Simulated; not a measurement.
## Energy of ZnS along a shift of atoms along one path

System: ZnS (P1, 4 atoms in the cell).
Method: DFT PBE, scalar-relativistic, plane waves, PAW, no spin polarisation.

The 6 runs differ only in the geometry, by a shift of atoms along one path in a fixed cell. The shift s is measured from run 4: S4 moves along the Cartesian direction (0.58, 0.58, 0.58), and S3 with it in fixed proportion. The structure derives from an entry of the Crystallography Open Database.

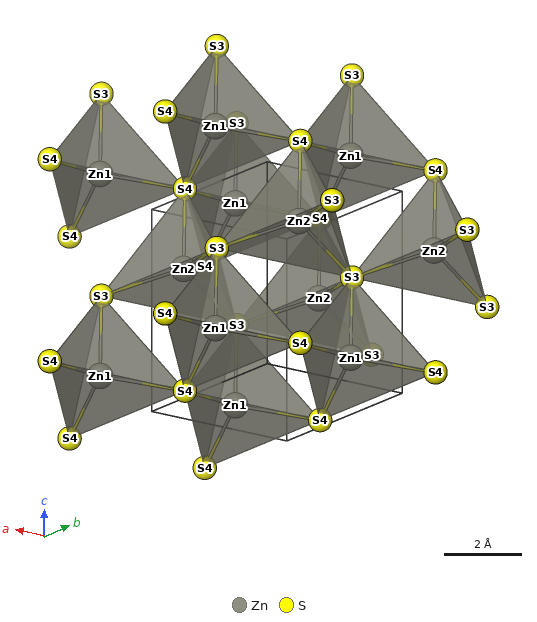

Figure 1. The structure of run 4 (polyhedral view of the cell of the calculation, set on other vectors, repeated 2 × 2 × 1, seen at an oblique angle; polyhedra are completed across the faces of the cell; atoms are numbered from 1 in the order of the input). An atom can appear more than once, as a periodic image.

**Input of run 4**
```yaml
crystal:
  lattice:
    - [3.8109987816, 0.0, 0.0]
    - [-1.9054993908, 3.3004217586, 0.0]
    - [0.0, 0.0, 6.234]
  atoms:
    - { symbol: Zn, position: [0.3333333333, 0.6666666667, 0.0] }
    - { symbol: Zn, position: [0.6666666667, 0.3333333333, 0.5] }
    - { symbol: S, position: [0.3512554777, 0.6797865869, 0.391945985] }
    - { symbol: S, position: [0.684588811, 0.3464532536, 0.891945985] }
basis:
  ecutwfc: 420
kpoints:
  mp_grid: { grid: [12, 12, 6] }
hamiltonian:
  xc: pbe
scf:
  occupations: { method: gaussian, width: 0.05 }
output:
  forces: true
  stress: true
  eigenvalues: true
```

Command:
```bash
dft run input.yaml --threads 1 --pin off --max-ram 2560MiB --backend cpu --events-out ev --progress --plain --runs-dir out
```

Run 3 differs from it as follows:
```diff
-    - { symbol: S, position: [0.3512554777, 0.6797865869, 0.391945985] }
-    - { symbol: S, position: [0.684588811, 0.3464532536, 0.891945985] }
+    - { symbol: S, position: [0.2974890447, 0.6404268262, 0.3711080301] }
+    - { symbol: S, position: [0.630822378, 0.3070934929, 0.8711080301] }
```

**Results, with one run withheld**

```tsv
run	shift s of S4 (Å)	free energy per atom, from the lowest run given (meV)	pressure (GPa)	gap on the mesh (eV)	force along the path (eV/Å)
1	−0.3750	71.07	4.21	2.13	2.441
2	−0.3000	30.52	3.31	2.15	1.871
3	−0.2250	?	?	?	?
4	0.0000	0.00	2.73	2.23	−1.334
5	0.1500	92.97	4.91	2.25	−3.750
6	0.2250	177.28	6.80	2.29	−5.287
```

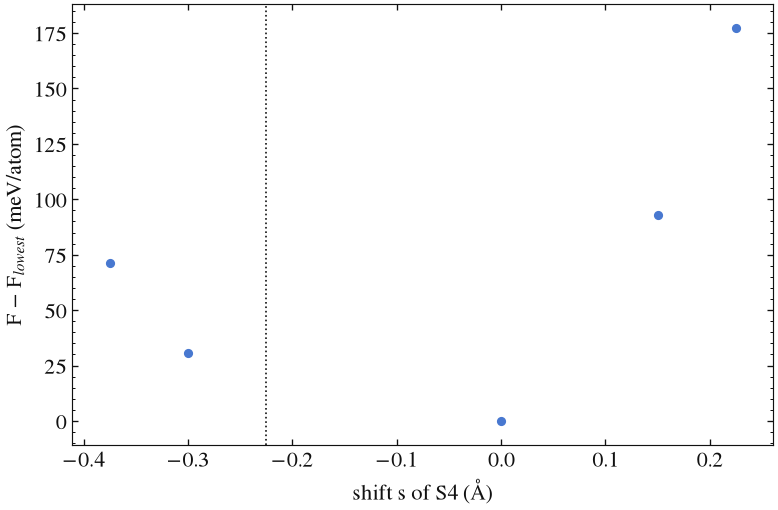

Figure 2. Free energy per atom of the runs given; the dotted line marks run 3.

What should run 3 give?

A cubic polynomial in the coordinate, fitted to the 5 runs given, misses them by at most 0.83 meV per atom. With x = s + 0.0600, it reads F = −14.932 + 139.56 x + 1603.5 x² + 940.62 x³ (meV per atom). At run 3 it gives 1.47 meV per atom, and the run itself gives 1.43. The slope of the fit gives a force −dF/ds of 1.251 eV/Å along the path (summed over the atoms that move), and the printed forces give 1.218 eV/Å. The fit has its minimum at s = −0.1053 Å. The gap on the mesh goes, without turning, from 2.13 eV in run 1 to 2.29 eV in run 6; run 3 has 2.18 eV. These are gaps of this functional on this mesh, which can miss the band edges; they aren't the measured gap.

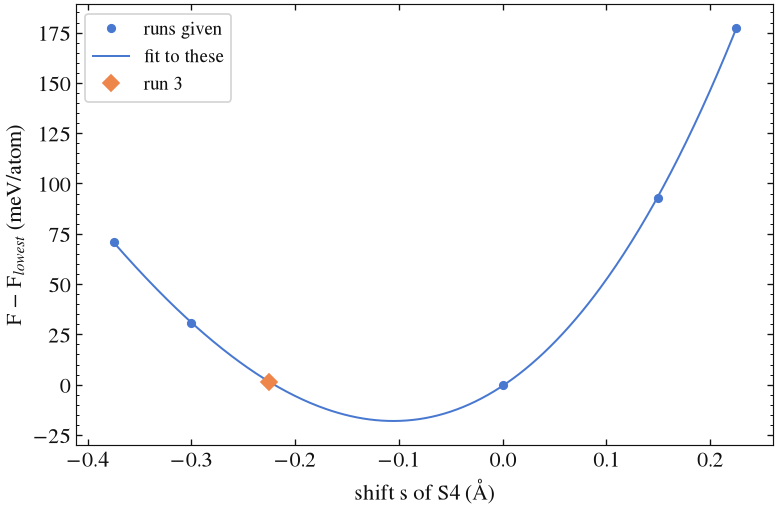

Figure 3. The fit and the withheld run.

**Output, shortened to warnings, some set-up lines, iterations and results (run 3)**
```
Basis set: ecut = 420 eV, 1521 PW (Γ), exchange–correlation on 54×54×90 points (8 copies of the dense FFT grid, shifted against one another)
Symmetry: 1 space group operations
k-points: 436 of 864 (time reversal used)
Initial density: superposition of atomic densities (neutral atoms: chi_scale 0, normalization atom), corrected by the library's trained network
[...]
SCF iter   1: F=—  HF=-8445.351609 eV  |F-HF|=—  |Δ(HF+E_count)|=         —  Δρ=5.43e-4  dr2=2.33e-4  ethr=1.77e-3  ⟨swp⟩=5.8  Hψ=45441  notcnv=0
SCF iter   2: F=—  HF=-8445.351929 eV  |F-HF|=—  |Δ(HF+E_count)|=   3.20e-4  Δρ=4.32e-4  dr2=1.20e-4  ethr=6.46e-7  ⟨swp⟩=2.8  Hψ=22907  notcnv=0
SCF iter   3: F=—  HF=-8445.352032 eV  |F-HF|=—  |Δ(HF+E_count)|=   1.03e-4  Δρ=2.28e-4  dr2=2.21e-5  ethr=3.33e-7  ⟨swp⟩=2.0  Hψ=17186  notcnv=0
SCF iter   4: F=—  HF=-8445.352006 eV  |F-HF|=—  |Δ(HF+E_count)|=   2.60e-5  Δρ=7.69e-5  dr2=5.01e-6  ethr=6.13e-8  ⟨swp⟩=2.0  Hψ=16568  notcnv=0
SCF iter   5: F=—  HF=-8445.352006 eV  |F-HF|=—  |Δ(HF+E_count)|=   2.98e-7  Δρ=3.61e-5  dr2=9.22e-7  ethr=1.39e-8  ⟨swp⟩=3.0  Hψ=17218  notcnv=0
SCF iter   6: F=-8445.352006 eV  HF=-8445.352006 eV  |F-HF|=4.71e-8  |Δ(HF+E_count)|=   5.25e-7  Δρ=9.47e-6  dr2=6.11e-8  ethr=2.78e-10  ⟨swp⟩=3.0  Hψ=41781  notcnv=0
SCF 1 converged in 6 iterations: F = -8445.352006 eV  dr2 = 6.11e-8
SCF converged after 6 iterations
Free energy (F): -8445.352006 eV
Harris-Foulkes:  -8445.352006 eV  (|F-HF|=4.71e-8)
Internal energy: -8445.352006 eV  (E = F + TS)
E sigma→0 (E₀):  -8445.352006 eV
Fermi energy:    7.013844 eV
--- Per-component energies (eV) ---
  E_band       = 11.821994
  E_kinetic    = 477.372454
  E_local      = -4081.935504  (includes V_loc(G=0)·N_el)
  E_nonlocal   = 1285.320901
  E_hartree    = 1707.404117
  E_xc         = -469.166779
  E_vxc        = -279.587921  (∫ρ·V_xc dr)
  E_paw        = -4856.781606  (= ΣΔE_a)
  E_vpaw       = -804.152850  (= ΣTr[D̂ρ^β])
  E_aug_tail   = -0.000752  (compensation charges beyond the density's cutoff)
  E_ewald      = -2507.564836
  E_smearing   = -0.000000  (= −TS)
  E_closure    = -0.000000  (closes the sum)
  Σ components = -8445.352006   (vs F -8445.352006, Δ=0.00e0)
--- Forces (eV/Å), atoms counted from 1 ---
  atom   1  Zn    -0.37357712    -0.50673048    -0.04863606
  atom   2  Zn    -0.64102171    -0.50757792    -0.03142089
  atom   3  S      0.65284395     0.50749713     0.03260092
  atom   4  S      0.36173559     0.50679202     0.04743630
  max |Σ_I F_I| component: 1.97e-5 eV/Å
--- Stress (GPa, compression-positive) ---
        2.430735       0.339764      -1.333884
        0.339764       2.418828      -1.333406
       -1.333884      -1.333406       3.149066
  P = ⅓ Tr σ = 2.6662 GPa (26.662 kbar)
```

Timing: 6 timed runs behind this (PBE single point; inputs of 4 atoms) took 98 s to 1.8 min of wall time each (median 1.7 min), on one thread of Intel Xeon at 2.5 GHz (Skylake/Cascade Lake). The hosts were shared, so the times are rough. The program was a development build.
